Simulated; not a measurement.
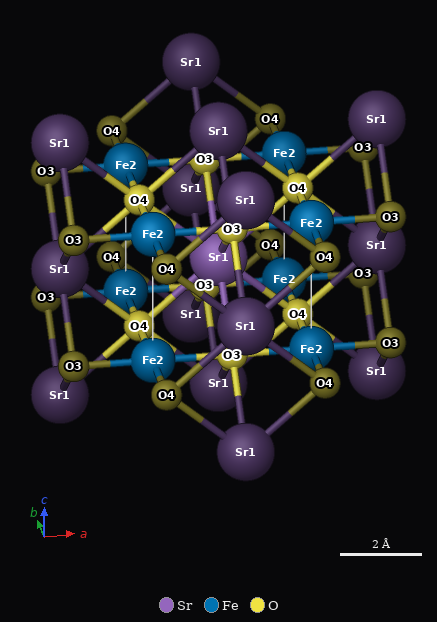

Fig. 1: The structure (ball-and-stick view of the cell of the calculation, seen at an oblique angle; neighbours outside the cell are drawn fainter; atoms are numbered from 1 in the order of the input).

## Single-point calculation of SrFeO2 (part 1 of 3)

The run: single-point calculation of SrFeO2 (P4/mmm, 4 atoms in the cell). Method and program: DFT PBEsol+U, scalar-relativistic, plane waves, PAW, Ueff = 6 eV on Fe atom 2 d, spin-polarised.

The structure derives from an entry of the Crystallography Open Database. The run did not end well. It belongs to a series of runs on one base structure; here: site moments held. Figures and captions count atoms from 1; the log counts them from 0 in places.

The input:
```yaml
crystal:
  lattice:
    - [3.99107008, 0.0, 0.0]
    - [0.0, 3.99107008, 0.0]
    - [0.0, 0.0, 3.47481007]
  atoms:
    - { symbol: Sr, position: [0.5, 0.5, 0.5] }
    - { symbol: Fe, position: [0.0, 0.0, 0.0], spin: 2.68 }
    - { symbol: O, position: [0.5, 0.0, 0.0] }
    - { symbol: O, position: [0.0, 0.5, 0.0] }
basis:
  ecutwfc: 420
  ecutrho_ratio: 4
kpoints:
  mp_grid: { grid: [5, 5, 6] }
hamiltonian:
  xc: pbesol
  hubbard:
    sites:
      - { site: 1, l: d, u_eff: 6.0, starting_ns: [{ spin: up, occupation_matrix: s1up }, { spin: down, occupation_matrix: s1down }] }
    occupation_matrices:
      s1up:
        matrix:
          - [0.97, 0.0, 0.0, 0.0, 0.0]
          - [0.0, 0.97, 0.0, 0.0, 0.0]
          - [0.0, 0.0, 0.97, 0.0, 0.0]
          - [0.0, 0.0, 0.0, 0.97, 0.0]
          - [0.0, 0.0, 0.0, 0.0, 0.97]
      s1down:
        matrix:
          - [0.97, 0.0, 0.0, 0.0, 0.0]
          - [0.0, 0.02, 0.0, 0.0, 0.0]
          - [0.0, 0.0, 0.02, 0.0, 0.0]
          - [0.0, 0.0, 0.0, 0.02, 0.0]
          - [0.0, 0.0, 0.0, 0.0, 0.02]
    ns_hold: { iters: 8 }
scf:
  occupations: { method: gaussian, width: 0.05 }
  lower_state_search: "off"
  max_iter: 150
output:
  forces: true
  stress: true
  eigenvalues: true
  populations: true
  hubbard: { sites: [{ site: 1, l: d }] }
magnetization:
  spin_polarized: true
  spin_locking: { lock_spins: true }
```

Hardware: 2 threads of Arm Neoverse V1, 24 GiB of memory available, shared host.

Launch command:
```bash
dft run input.yaml --threads 2 --pin off --max-ram 3072MiB --backend cpu --events-out ev --progress --plain --runs-dir out
```

The program's output:
```
Warning: output.stress: scf.convergence.dr2_threshold = 1e-7 eV (the SCF's general default) is looser than the 4e-10 eV advised for a printed stress (1e-10 eV for each atom of the cell: 4). What an SCF threshold leaves in a stress goes as its square root, and in the free energy as the threshold itself, and one threshold admits the most on a small cell: of the crystals measured, under no hybrid functional and no lock of the moments, on runs that ended without the residual-converged pass, on stresses that held no estimate of that error, the worst erred by over 100 MPa in a component at 1e-7 eV an atom and by under 5 at 1e-10. Set scf.convergence.dr2_threshold to 4e-10 eV or tighter. The threshold is an SCF's pass mark: one that does not reach it within its budget of iterations ends unconverged, or closes short of it on a stop that the run arms, and scf.convergence.dr2_threshold's page says what that costs each kind of run
Warning: output.stress: the lock of the moments that magnetization.spin_locking holds to the close lets an SCF meet its threshold on dr2 anywhere within the lock's freeze window, and the stress can move with the moments there: no threshold on dr2 bounds that. The window is the square root of the freeze energy over magnetization.spin_locking.lambda. Set magnetization.spin_locking.freeze_energy_tol to 1e-7 of magnetization.spin_locking.lambda or tighter (1e-7 eV at magnetization.spin_locking.lambda's default), and hold the SCF's own gates tight with it: the threshold on dr2 and, on a non-collinear run, whose gate on the magnetisation can be let go, scf.convergence.magnetization_residual_energy_tol, under 2e-7 eV over the cell's volume in cubic angstroms (a run under these bars is not thereby shown to hold its stress)
Sr: projections on atomic orbitals take those of the free atom [Ar 3d10] 4s2 4p6 5s2, of charge +0.00 (hamiltonian.pseudopotentials.projection_atoms); the dataset's partial waves leave at most 2.8e-6 of an orbital's norm unspanned inside its sphere
Fe: projections on atomic orbitals take those of the free atom [Ne] 3s2 3p6 3d6 4s2, of charge +0.00 (hamiltonian.pseudopotentials.projection_atoms); the dataset's partial waves leave at most 1.1e-6 of an orbital's norm unspanned inside its sphere
O: projections on atomic orbitals take those of the free atom [He] 2s2 2p4, of charge +0.00 (hamiltonian.pseudopotentials.projection_atoms); the dataset's partial waves leave at most 1.9e-8 of an orbital's norm unspanned inside its sphere
Engine: dft, aarch64-unknown-linux-gnu
Pseudopotentials: kind: paw
Pseudopotential: Sr, paw, valence charge 10, recommended cutoff 420 eV (normal), Sr.paw
Pseudopotential: Fe, paw, valence charge 16, recommended cutoff 420 eV (normal), Fe.paw
Pseudopotential: O, paw, valence charge 6, recommended cutoff 420 eV (normal), O.paw
Functional definition: PBEsol
  exchange = pbesol_x
  correlation = pbesol_c
Crystal: 4 atoms, lattice volume = 55.349 Å³
Basis set: ecut = 420 eV, 1067 PW (Γ), exchange–correlation on 54×54×48 points (8 copies of the dense FFT grid, shifted against one another)
Bands: 25, of which v1, the nominal top of the filled ones, is band 19 counted from 1 (18 counted from 0)
Symmetry: 16 space group operations
Space group: P4/mmm (ITA 123), of the structure as read, at distance tolerance 3.8e-5 Å
Magnetic group: BNS 123.339 (UNI 999), of the structure as read, at distance tolerance 3.8e-5 Å
k-points: 24 of 150
Non-local potential: Sr, projectors of the file, l = 0: 3, l = 1: 2, l = 2: 2
Non-local potential: Fe, projectors of the file, l = 0: 3, l = 1: 2, l = 2: 3, l = 3: 1
Non-local potential: O, projectors of the file, l = 0: 2, l = 1: 2, l = 2: 1
PAW form: soft (Blöchl's): semilocal exchange-correlation on the pseudo side does not see the compensation charge
PAW frozen core: Sr, regenerated for the run's functional, and the local potential with it (the file was generated under x = pbe(κ = 0.804, μ = 0.2195149727645171), c = pbe(β = 0.06672455060314922))
PAW frozen core: Fe, regenerated for the run's functional, and the local potential with it (the file was generated under x = pbe(κ = 0.804, μ = 0.2195149727645171), c = pbe(β = 0.06672455060314922))
PAW frozen core: O, regenerated for the run's functional, and the local potential with it (the file was generated under x = pbe(κ = 0.804, μ = 0.2195149727645171), c = pbe(β = 0.06672455060314922))
PAW one-centre angular grid: Sr, 110 points (default); XC on 64 Gauss nodes
PAW one-centre angular grid: Fe, 590 points (default); XC on 64 Gauss nodes
PAW one-centre angular grid: O, 110 points (default); XC on 64 Gauss nodes
Initial density: superposition of atomic densities (chi_scale 0.1, normalization cell, long waves kept (reshape's long-wave potential 0.00 eV rms))
Starting moments: Σ|m| = 2.68 μB on 1 of 4 sites
Initial wavefunctions: pseudopotential atomic-orbital guess
Functional: x = pbesol(κ = 0.804, μ = 0.12345679012345678), c = pbesol(β = 0.046)
SCF iter   1: F=-9062.483731 eV  HF=-9064.460807 eV  |F-HF|=1.98e0  |Δ(HF+E_count)|=         —  Δρ=9.74e-2 (↑9.74e-2 ↓8.36e-2)  dr2=3.47e0  dr2_m=3.01e0  M=3.947 μB ∫|m|=3.963 μB  β_m=0.30  ethr=3.10e-3  ⟨swp⟩=7.2  Hψ=6196  notcnv=0
preconditioner: auto → Kerker (q_TF=auto, 2.563 Å⁻¹)  [metal: Δε(μ)=0.032 eV  Ē_g=13.121 eV  σ=0.050 eV  W_gap=0.33  n_scr=18 (ndim 8)  ℏωp=26.4 eV  f_vac=0.000  D(μ)=1.42/eV (n_scr^D=6)]
spin=Collinear: Kerker preconditioning applied to the charge; magnetization (m = ρ↑ − ρ↓) channel mixes plain (no charge-response kernel on spin).
SCF iter   2: F=-9063.098756 eV  HF=-9063.344774 eV  |F-HF|=2.46e-1  |Δ(HF+E_count)|=    1.12e0  Δρ=6.03e-2 (↑5.34e-2 ↓6.03e-2)  dr2=1.10e0  dr2_m=1.31e0  M=3.947 μB ∫|m|=3.959 μB  β_m=0.52  ethr=3.10e-3  ⟨swp⟩=2.6  Hψ=2398  notcnv=0  defer=75
SCF iter   3: F=-9063.067227 eV  HF=-9063.213333 eV  |F-HF|=1.46e-1  |Δ(HF+E_count)|=   1.31e-1  Δρ=1.43e-2 (↑1.01e-2 ↓1.43e-2)  dr2=2.46e-1  dr2_m=3.12e-2  M=3.947 μB ∫|m|=3.948 μB  β_m=0.56  ethr=2.90e-3  ⟨swp⟩=2.9  Hψ=2051  notcnv=0  defer=74
SCF iter   4: F=-9063.223439 eV  HF=-9063.278327 eV  |F-HF|=5.49e-2  |Δ(HF+E_count)|=   6.50e-2  Δρ=6.57e-3 (↑6.57e-3 ↓4.91e-3)  dr2=8.92e-2  dr2_m=6.70e-3  M=3.947 μB ∫|m|=3.948 μB  β_m=0.78  ethr=6.47e-4  ⟨swp⟩=2.7  Hψ=2031  notcnv=0  defer=67
SCF iter   5: F=-9063.193883 eV  HF=-9063.207976 eV  |F-HF|=1.41e-2  |Δ(HF+E_count)|=   7.04e-2  Δρ=4.16e-3 (↑4.16e-3 ↓2.22e-3)  dr2=2.00e-2  dr2_m=7.43e-4  M=3.947 μB ∫|m|=3.949 μB  β_m=0.71  ethr=2.35e-4  ⟨swp⟩=2.8  Hψ=2082  notcnv=0  defer=67
SCF iter   6: F=-9063.204278 eV  HF=-9063.205809 eV  |F-HF|=1.53e-3  |Δ(HF+E_count)|=   2.17e-3  Δρ=1.34e-3 (↑1.34e-3 ↓1.01e-3)  dr2=3.80e-3  dr2_m=1.92e-4  M=3.947 μB ∫|m|=3.949 μB  β_m=0.85  ethr=5.26e-5  ⟨swp⟩=2.2  Hψ=2102  notcnv=0  defer=66
SCF iter   7: F=-9063.211230 eV  HF=-9063.211327 eV  |F-HF|=9.69e-5  |Δ(HF+E_count)|=   5.52e-3  Δρ=5.77e-4 (↑5.77e-4 ↓2.62e-4)  dr2=2.95e-4  dr2_m=4.14e-5  M=3.947 μB ∫|m|=3.949 μB  β_m=0.91  ethr=9.99e-6  ⟨swp⟩=2.7  Hψ=1947  notcnv=0  defer=66
SCF iter   8: F=-9063.207389 eV  HF=-9063.207400 eV  |F-HF|=1.12e-5  |Δ(HF+E_count)|=   3.93e-3  Δρ=1.43e-4 (↑1.43e-4 ↓1.42e-4)  dr2=5.24e-5  dr2_m=4.98e-7  M=3.947 μB ∫|m|=3.949 μB  β_m=0.95  ethr=7.77e-7  ⟨swp⟩=2.5  Hψ=1726  notcnv=0  defer=66
SCF iter   9: F=-9063.207595 eV  HF=-9063.207595 eV  |F-HF|=3.25e-7  |Δ(HF+E_count)|=   1.95e-4  Δρ=2.58e-5 (↑2.34e-5 ↓2.58e-5)  dr2=1.28e-6  dr2_m=3.22e-8  M=3.947 μB ∫|m|=3.948 μB  β_m=0.95  ethr=1.38e-7  ⟨swp⟩=2.2  Hψ=1725  notcnv=0  defer=66
Mixer restart at iter 9: flushing history
SCF iter  10: F=-9063.308777 eV  HF=-9063.207819 eV  |F-HF|=1.01e-1  |Δ(HF+E_count)|=         —  Δρ=2.97e-5 (↑2.74e-5 ↓2.97e-5)  dr2=2.05e-6  dr2_m=1.73e-8  M=3.947 μB ∫|m|=3.948 μB  β_m=0.95  ethr=3.36e-9  ⟨swp⟩=1.9  Hψ=1491  notcnv=0  defer=66
SCF iter  11: F=-9063.319524 eV  HF=-9063.324926 eV  |F-HF|=5.40e-3  |Δ(HF+E_count)|=   1.17e-1  Δρ=4.97e-3 (↑2.46e-4 ↓4.97e-3)  dr2=1.26e-2  dr2_m=3.24e-3  M=3.947 μB ∫|m|=3.948 μB  β_m=0.86  ethr=3.36e-9  ⟨swp⟩=4.8  Hψ=3000  notcnv=0  defer=66
SCF iter  12: F=-9063.292861 eV  HF=-9063.298824 eV  |F-HF|=5.96e-3  |Δ(HF+E_count)|=   2.61e-2  Δρ=2.63e-3 (↑2.63e-3 ↓1.77e-3)  dr2=5.57e-3  dr2_m=1.82e-4  M=3.947 μB ∫|m|=3.949 μB  β_m=0.85  ethr=3.36e-9  ⟨swp⟩=5.0  Hψ=4603  notcnv=0  defer=67
SCF iter  13: F=-9063.291482 eV  HF=-9063.293647 eV  |F-HF|=2.16e-3  |Δ(HF+E_count)|=   5.18e-3  Δρ=1.15e-3 (↑8.86e-4 ↓1.15e-3)  dr2=2.06e-3  dr2_m=7.17e-5  M=3.947 μB ∫|m|=3.949 μB  β_m=0.78  ethr=3.36e-9  ⟨swp⟩=5.0  Hψ=4113  notcnv=0  defer=67
SCF iter  14: F=-9063.293609 eV  HF=-9063.293873 eV  |F-HF|=2.64e-4  |Δ(HF+E_count)|=   2.26e-4  Δρ=4.58e-4 (↑2.13e-4 ↓4.58e-4)  dr2=2.92e-4  dr2_m=1.04e-5  M=3.947 μB ∫|m|=3.949 μB  β_m=0.88  ethr=3.36e-9  ⟨swp⟩=3.9  Hψ=3276  notcnv=0  defer=67
SCF iter  15: F=-9063.293225 eV  HF=-9063.293268 eV  |F-HF|=4.29e-5  |Δ(HF+E_count)|=   6.04e-4  Δρ=1.61e-4 (↑1.61e-4 ↓1.02e-4)  dr2=4.48e-5  dr2_m=9.59e-7  M=3.947 μB ∫|m|=3.949 μB  β_m=0.80  ethr=3.36e-9  ⟨swp⟩=3.5  Hψ=2767  notcnv=0  defer=67
SCF iter  16: F=-9063.293444 eV  HF=-9063.293447 eV  |F-HF|=3.08e-6  |Δ(HF+E_count)|=   1.79e-4  Δρ=3.36e-5 (↑3.36e-5 ↓3.31e-5)  dr2=5.87e-6  dr2_m=1.50e-8  M=3.947 μB ∫|m|=3.949 μB  β_m=0.90  ethr=3.36e-9  ⟨swp⟩=3.0  Hψ=2398  notcnv=0  defer=67
SCF iter  17: F=-9063.293449 eV  HF=-9063.293450 eV  |F-HF|=1.11e-6  |Δ(HF+E_count)|=   2.64e-6  Δρ=2.27e-5 (↑2.27e-5 ↓2.22e-5)  dr2=1.51e-6  dr2_m=2.36e-9  M=3.947 μB ∫|m|=3.949 μB  β_m=0.95  ethr=3.36e-9  ⟨swp⟩=2.0  Hψ=2033  notcnv=0  defer=67
SCF iter  18: F=-9063.293466 eV  HF=-9063.293466 eV  |F-HF|=2.70e-8  |Δ(HF+E_count)|=   1.59e-5  Δρ=6.43e-6 (↑6.43e-6 ↓5.70e-6)  dr2=6.06e-8  dr2_m=2.70e-9  M=3.947 μB ∫|m|=3.949 μB  ethr=2.63e-10  ⟨swp⟩=7.4  Hψ=6116  notcnv=0
Constraint outer step 1 at iter 18: max|Δm| = 5.03e-1 μB  λ_eff = 1.000 eV/μB²  [c0 t0: gradient δμ = +1.007e0 eV/μB]
Mixer restart at iter 18: flushing history
SCF iter  19: F=-9063.419124 eV  HF=-9063.408169 eV  |F-HF|=1.10e-2  |Δ(HF+E_count)|=         —  Δρ=1.96e-2 (↑1.70e-2 ↓1.96e-2)  dr2=5.36e-2  dr2_m=1.59e-1  M=3.733 μB ∫|m|=3.736 μB  β_m=0.95  ethr=1.60e-10  ⟨swp⟩=6.9  Hψ=5778  notcnv=0
SCF iter  20: F=-9062.911000 eV  HF=-9062.953374 eV  |F-HF|=4.24e-2  |Δ(HF+E_count)|=   4.55e-1  Δρ=7.36e-3 (↑4.95e-3 ↓7.36e-3)  dr2=4.89e-2  dr2_m=3.83e-3  M=3.777 μB ∫|m|=3.779 μB  β_m=0.05  ethr=1.41e-4  ⟨swp⟩=2.4  Hψ=2512  notcnv=0  defer=67
SCF iter  21: F=-9062.921392 eV  HF=-9062.954422 eV  |F-HF|=3.30e-2  |Δ(HF+E_count)|=   1.05e-3  Δρ=6.47e-3 (↑4.35e-3 ↓6.47e-3)  dr2=3.83e-2  dr2_m=2.66e-3  M=3.768 μB ∫|m|=3.771 μB  ethr=1.29e-4  ⟨swp⟩=1.0  Hψ=1132  notcnv=0  defer=67
Constraint outer step 2 at iter 21: max|Δm| = 2.55e-1 μB  λ_eff = 1.000 eV/μB²  [c0 t0: secant δμ = +1.032e0 eV/μB]
Mixer restart at iter 21: flushing history
SCF iter  22: F=-9063.101079 eV  HF=-9063.049111 eV  |F-HF|=5.20e-2  |Δ(HF+E_count)|=         —  Δρ=2.12e-2 (↑1.62e-2 ↓2.12e-2)  dr2=5.21e-2  dr2_m=1.64e-1  M=3.610 μB ∫|m|=3.614 μB  β_m=0.87  ethr=1.01e-4  ⟨swp⟩=3.1  Hψ=2426  notcnv=0  defer=67
SCF iter  23: F=-9062.631513 eV  HF=-9062.561079 eV  |F-HF|=7.04e-2  |Δ(HF+E_count)|=   4.88e-1  Δρ=1.34e-2 (↑1.03e-2 ↓1.34e-2)  dr2=2.96e-2  dr2_m=5.62e-2  M=3.415 μB ∫|m|=3.420 μB  β_m=0.01  ethr=1.37e-4  ⟨swp⟩=2.5  Hψ=2454  notcnv=0  defer=67
SCF iter  24: F=-9062.634564 eV  HF=-9062.558184 eV  |F-HF|=7.64e-2  |Δ(HF+E_count)|=   2.89e-3  Δρ=1.37e-2 (↑1.05e-2 ↓1.37e-2)  dr2=2.97e-2  dr2_m=5.85e-2  M=3.406 μB ∫|m|=3.410 μB  β_m=0.06  ethr=7.78e-5  ⟨swp⟩=1.0  Hψ=1133  notcnv=0  defer=67
SCF iter  25: F=-9062.624267 eV  HF=-9062.551013 eV  |F-HF|=7.33e-2  |Δ(HF+E_count)|=   7.17e-3  Δρ=1.32e-2 (↑1.01e-2 ↓1.32e-2)  dr2=2.58e-2  dr2_m=5.43e-2  M=3.411 μB ∫|m|=3.415 μB  β_m=0.07  ethr=7.78e-5  ⟨swp⟩=1.0  Hψ=1133  notcnv=0  defer=67
SCF iter  26: F=-9062.605852 eV  HF=-9062.545493 eV  |F-HF|=6.04e-2  |Δ(HF+E_count)|=   5.52e-3  Δρ=1.28e-2 (↑9.83e-3 ↓1.28e-2)  dr2=2.45e-2  dr2_m=5.28e-2  M=3.414 μB ∫|m|=3.418 μB  β_m=0.16  ethr=6.80e-5  ⟨swp⟩=1.0  Hψ=1133  notcnv=0  defer=67
SCF iter  27: F=-9062.547854 eV  HF=-9062.518892 eV  |F-HF|=2.90e-2  |Δ(HF+E_count)|=   2.66e-2  Δρ=7.66e-3 (↑6.83e-3 ↓7.66e-3)  dr2=1.01e-2  dr2_m=2.01e-2  M=3.502 μB ∫|m|=3.506 μB  β_m=0.43  ethr=6.46e-5  ⟨swp⟩=1.7  Hψ=1239  notcnv=0  defer=67
SCF iter  28: F=-9062.466540 eV  HF=-9062.452401 eV  |F-HF|=1.41e-2  |Δ(HF+E_count)|=   6.65e-2  Δρ=3.92e-3 (↑2.91e-3 ↓3.92e-3)  dr2=3.27e-3  dr2_m=2.86e-3  M=3.573 μB ∫|m|=3.578 μB  β_m=0.81  ethr=2.65e-5  ⟨swp⟩=2.1  Hψ=1779  notcnv=0  defer=67
SCF iter  29: F=-9062.446260 eV  HF=-9062.444886 eV  |F-HF|=1.37e-3  |Δ(HF+E_count)|=   7.52e-3  Δρ=3.02e-3 (↑3.02e-3 ↓1.64e-3)  dr2=1.25e-3  dr2_m=2.67e-3  M=3.567 μB ∫|m|=3.571 μB  β_m=0.91  ethr=8.61e-6  ⟨swp⟩=2.5  Hψ=1849  notcnv=0  defer=67
SCF iter  30: F=-9062.481093 eV  HF=-9062.465843 eV  |F-HF|=1.53e-2  |Δ(HF+E_count)|=   2.10e-2  Δρ=5.49e-3 (↑2.46e-3 ↓5.49e-3)  dr2=2.80e-3  dr2_m=7.52e-3  M=3.554 μB ∫|m|=3.559 μB  β_m=0.95  ethr=3.28e-6  ⟨swp⟩=2.0  Hψ=2267  notcnv=0  defer=67  recentre
SCF iter  31: F=-9062.475721 eV  HF=-9062.457498 eV  |F-HF|=1.82e-2  |Δ(HF+E_count)|=   8.35e-3  Δρ=5.31e-3 (↑3.51e-3 ↓5.31e-3)  dr2=1.07e-3  dr2_m=9.27e-3  M=3.538 μB ∫|m|=3.542 μB  β_m=0.68  ethr=3.28e-6  ⟨swp⟩=2.0  Hψ=2134  notcnv=0  defer=67
SCF iter  32: F=-9062.466023 eV  HF=-9062.464265 eV  |F-HF|=1.76e-3  |Δ(HF+E_count)|=   6.77e-3  Δρ=3.02e-3 (↑2.51e-3 ↓3.02e-3)  dr2=9.86e-4  dr2_m=3.62e-3  M=3.567 μB ∫|m|=3.572 μB  β_m=0.96  ethr=2.82e-6  ⟨swp⟩=2.1  Hψ=1728  notcnv=0  defer=65
SCF iter  33: F=-9062.470662 eV  HF=-9062.468845 eV  |F-HF|=1.82e-3  |Δ(HF+E_count)|=   4.58e-3  Δρ=3.95e-3 (↑2.81e-3 ↓3.95e-3)  dr2=1.82e-3  dr2_m=5.45e-3  M=3.557 μB ∫|m|=3.561 μB  β_m=0.98  ethr=2.60e-6  ⟨swp⟩=1.1  Hψ=1282  notcnv=0  defer=63
SCF iter  34: F=-9062.469017 eV  HF=-9062.464164 eV  |F-HF|=4.85e-3  |Δ(HF+E_count)|=   4.68e-3  Δρ=3.36e-3 (↑2.18e-3 ↓3.36e-3)  dr2=8.25e-4  dr2_m=3.67e-3  M=3.574 μB ∫|m|=3.579 μB  β_m=0.89  ethr=2.60e-6  ⟨swp⟩=1.2  Hψ=1143  notcnv=0  defer=63
SCF iter  35: F=-9062.467517 eV  HF=-9062.456507 eV  |F-HF|=1.10e-2  |Δ(HF+E_count)|=   7.66e-3  Δρ=4.47e-3 (↑1.90e-3 ↓4.47e-3)  dr2=1.81e-3  dr2_m=4.78e-3  M=3.563 μB ∫|m|=3.568 μB  β_m=0.11  ethr=2.17e-6  ⟨swp⟩=1.5  Hψ=1284  notcnv=0  defer=63
SCF iter  36: F=-9062.460616 eV  HF=-9062.454241 eV  |F-HF|=6.38e-3  |Δ(HF+E_count)|=   2.27e-3  Δρ=2.92e-3 (↑1.87e-3 ↓2.92e-3)  dr2=2.86e-4  dr2_m=2.60e-3  M=3.578 μB ∫|m|=3.582 μB  β_m=0.70  ethr=2.17e-6  ⟨swp⟩=2.0  Hψ=1881  notcnv=0  defer=63
SCF iter  37: F=-9062.465252 eV  HF=-9062.448003 eV  |F-HF|=1.72e-2  |Δ(HF+E_count)|=   6.24e-3  Δρ=6.64e-3 (↑4.47e-3 ↓6.64e-3)  dr2=4.42e-3  dr2_m=1.31e-2  M=3.489 μB ∫|m|=3.494 μB  β_m=0.45  ethr=7.51e-7  ⟨swp⟩=2.0  Hψ=2199  notcnv=0  defer=62  recentre
SCF iter  38: F=-9062.453818 eV  HF=-9062.444088 eV  |F-HF|=9.73e-3  |Δ(HF+E_count)|=   3.91e-3  Δρ=4.88e-3 (↑3.60e-3 ↓4.88e-3)  dr2=2.20e-3  dr2_m=7.60e-3  M=3.517 μB ∫|m|=3.521 μB  β_m=0.83  ethr=7.51e-7  ⟨swp⟩=1.4  Hψ=1266  notcnv=0  defer=62
SCF iter  39: F=-9062.465628 eV  HF=-9062.446445 eV  |F-HF|=1.92e-2  |Δ(HF+E_count)|=   2.36e-3  Δρ=6.92e-3 (↑4.89e-3 ↓6.92e-3)  dr2=4.60e-3  dr2_m=1.48e-2  M=3.480 μB ∫|m|=3.484 μB  β_m=0.24  ethr=7.51e-7  ⟨swp⟩=2.1  Hψ=1511  notcnv=0  defer=62
SCF iter  40: F=-9062.439369 eV  HF=-9062.436376 eV  |F-HF|=2.99e-3  |Δ(HF+E_count)|=   1.01e-2  Δρ=3.11e-3 (↑3.11e-3 ↓2.90e-3)  dr2=6.71e-4  dr2_m=4.19e-3  M=3.534 μB ∫|m|=3.538 μB  β_m=0.83  ethr=7.51e-7  ⟨swp⟩=2.0  Hψ=2075  notcnv=0  defer=62
```

Run time: the run behind this (4 atoms in its input) lasted 29 s of wall time on 2 threads of Arm Neoverse V1. The machine was shared with other jobs. The program was a development build.
